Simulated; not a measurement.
Consider LiC.

```
Li C
1.0
     3.65487    0.00000    0.00000
     0.00000    4.86236    0.00000
     0.00000    0.00000    5.40745
Li C
4 4
Direct
  0.00000 0.50000 0.24504
  0.50000 0.00000 0.74504
  0.50000 0.00000 0.25496
  0.00000 0.50000 0.75496
  0.00000 0.13019 0.00000
  0.50000 0.63019 0.50000
  0.00000 0.86981 0.00000
  0.50000 0.36981 0.50000
```

Space group Immm; changed on purpose from its base cell (shift of Li1 along [0 0 1], its symmetry partners moved alike: +0.037 A in the relaxed cell; volume per atom at fixed shape 12.0122); not relaxed (largest force 0.5 eV/Å).

Level of theory: DFT PBE, scalar-relativistic, plane waves, PAW.

Q: What can the converged valence pseudo-density and electron localisation function tell about the bonding?

A: C–C (1.27 Å): the density is about 2.7 e/Å³ at the midpoint; the ELF peaks at about 0.90 between the atoms.
Li–C (2.23 Å): the density is about 0.26 e/Å³ at the midpoint; the ELF peaks at about 0.95 in the valence shell of C, 0.8 Å from its nucleus, and is about 0.85 at the midpoint.

Q: Metal or insulator at this level of theory?

A: It is gapped, with a Kohn–Sham gap of 3.3 eV on the k-point mesh, an upper bound to the gap of this method.

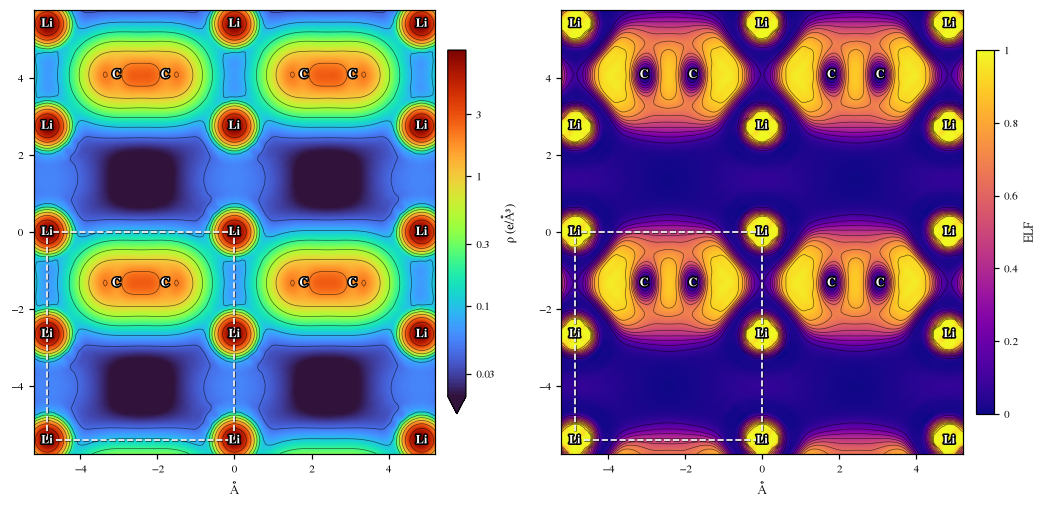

Computed valence pseudo-density and electron localisation function on the (100) plane of the conventional cell, in this order. 

The density is the valence pseudo-density of a PAW calculation; it isn't the true density close to the nuclei.

Cost: the PBE single point behind this (4 atoms in its input) needed 5.1 s on one thread of Arm Neoverse V1. Command: `dft run input.yaml --threads 1 --pin off --max-ram 2048MiB --backend cpu --events-out ev --progress --plain --runs-dir out`. The host was shared with other jobs. The program was a development build.
